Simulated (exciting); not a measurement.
## Energy of LaS along an even scaling of the cell

System: LaS (Fm-3m, 2 atoms in the cell).
Method: Kohn-Sham DFT of a periodic cell, PBE, all-electron LAPW+lo, shipped species files, no spin polarisation (exciting sodium).

The 7 runs differ only in the geometry, by an even scaling of the cell at fixed fractional positions. The structure derives from an entry of the Crystallography Open Database.

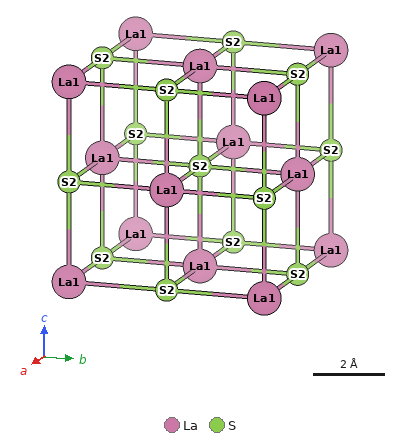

Figure 1. The structure of run 4 (ball-and-stick view of the cell 4 times as large as that of the calculation, set on its symmetry axes, seen slightly off an axis; atoms are numbered from 1 in the order of the input).

### Input of run 4
```
<input>
  <title>LaS</title>
  <structure speciespath="./" tshift="false">
    <crystal scale="1">
      <basevect>0.000000000000 5.531228366780 5.531228366780</basevect>
      <basevect>5.531228366780 0.000000000000 5.531228366780</basevect>
      <basevect>5.531228366780 5.531228366780 0.000000000000</basevect>
    </crystal>
    <species speciesfile="La.xml" rmt="2.3">
      <atom coord="0.000000000000 0.000000000000 0.000000000000"/>
    </species>
    <species speciesfile="S.xml" rmt="1.9">
      <atom coord="0.500000000000 0.500000000000 0.500000000000"/>
    </species>
  </structure>
  <groundstate do="fromscratch" ngridk="8 8 8" rgkmax="7.8" gmaxvr="14" lmaxapw="10" lmaxmat="10" lmaxvr="8" xctype="GGA_PBE" stype="Fermi Dirac" swidth="0.00183747" nempty="16" ValenceRelativity="iora*" epsengy="1e-05" epspot="1e-05" maxscl="60" tforce="true" outputlevel="normal"/>
  <properties>
    <chargedensityplot>
      <plot3d>
        <box grid="21 21 21">
          <origin coord="0 0 0"/>
          <point coord="1 0 0"/>
          <point coord="0 1 0"/>
          <point coord="0 0 1"/>
        </box>
      </plot3d>
    </chargedensityplot>
    <elfplot>
      <plot3d>
        <box grid="21 21 21">
          <origin coord="0 0 0"/>
          <point coord="1 0 0"/>
          <point coord="0 1 0"/>
          <point coord="0 0 1"/>
        </box>
      </plot3d>
    </elfplot>
    <exccplot>
      <plot3d>
        <box grid="21 21 21">
          <origin coord="0 0 0"/>
          <point coord="1 0 0"/>
          <point coord="0 1 0"/>
          <point coord="0 0 1"/>
        </box>
      </plot3d>
    </exccplot>
  </properties>
</input>
```

Command:
```bash
OMP_NUM_THREADS=1 exciting_smp
```

Run 5 has the same physical settings and fractional positions; its lattice vectors (Å) are:
```
   0.000000    2.946385    2.946385
   2.946385    0.000000    2.946385
   2.946385    2.946385    0.000000
```

### Results, with one run withheld

| run | volume per atom (Å³) | free energy per atom, from the lowest run given (meV) |
| --- | --- | --- |
| 1 | 23.572 | 39.49 |
| 2 | 24.074 | 19.84 |
| 3 | 24.575 | 6.91 |
| 4 | 25.077 | 0.00 |
| 5 | 25.578 | ? |
| 6 | 26.080 | 1.66 |
| 7 | 26.581 | 9.56 |

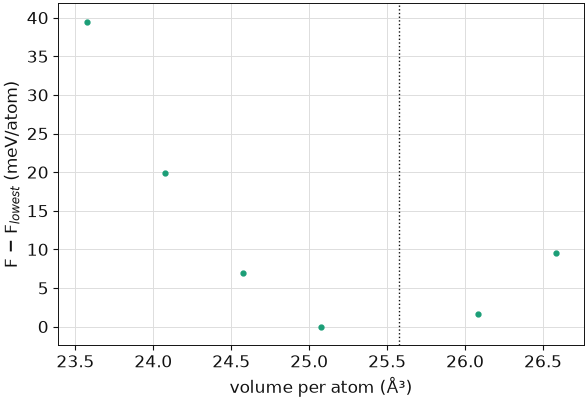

Figure 2. Free energy per atom of the runs given; the dotted line marks run 5.

Estimate the energy of run 5 from the others.

A cubic polynomial in V^(−2/3) (the Birch–Murnaghan form), fitted to the 6 runs given, misses them by at most 0.07 meV per atom. With x = V^(−2/3) − 0.11710 Å⁻², it reads F = 1.1052 + 3515 x + 1.0895e+06 x² − 2.3085e+05 x³ (meV per atom). At run 5 it gives −1.63 meV per atom, and the run itself gives −1.62. The fit has its minimum at 25.480 Å³ per atom, where V d²F/dV² gives 81.3 GPa: the bulk modulus at this level, since symmetry fixes the shape and the positions.

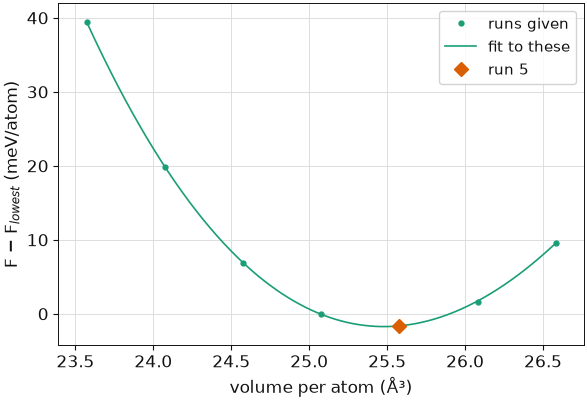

Figure 3. The fit and the withheld run.

### Some lines of the output (run 5)
```
[...]
 DOS at Fermi energy (states/Ha/cell)       :        36.31563827
 Absolute change in total energy   (target) :  0.271941E-03  ( 0.100000E-04)
 Total energy                               :     -8897.01886501
 Fermi energy                               :         0.36690996
 DOS at Fermi energy (states/Ha/cell)       :        36.31551937
 Absolute change in total energy   (target) :  0.131645E-04  ( 0.100000E-04)
 Total energy                               :     -8897.01886076
 DOS at Fermi energy (states/Ha/cell)       :        36.31557459
 Absolute change in total energy   (target) :  0.425200E-05  ( 0.100000E-04)
 Total energy                               :     -8897.01886127
 DOS at Fermi energy (states/Ha/cell)       :        36.31556447
 Absolute change in total energy   (target) :  0.506159E-06  ( 0.100000E-04)
 Total energy                               :     -8897.01886218
 DOS at Fermi energy (states/Ha/cell)       :        36.31556495
```

Notes: The cell holds an odd number of electrons but the run has no spin polarisation.

Wall times with 2 atoms in the input: PBE equation of state (6 runs), 69 s to 1.8 min each; PBE single point, 1.7 min. They ran on one thread of Arm Neoverse V2. Each time covers all that its run computed. The hosts were shared with other jobs.
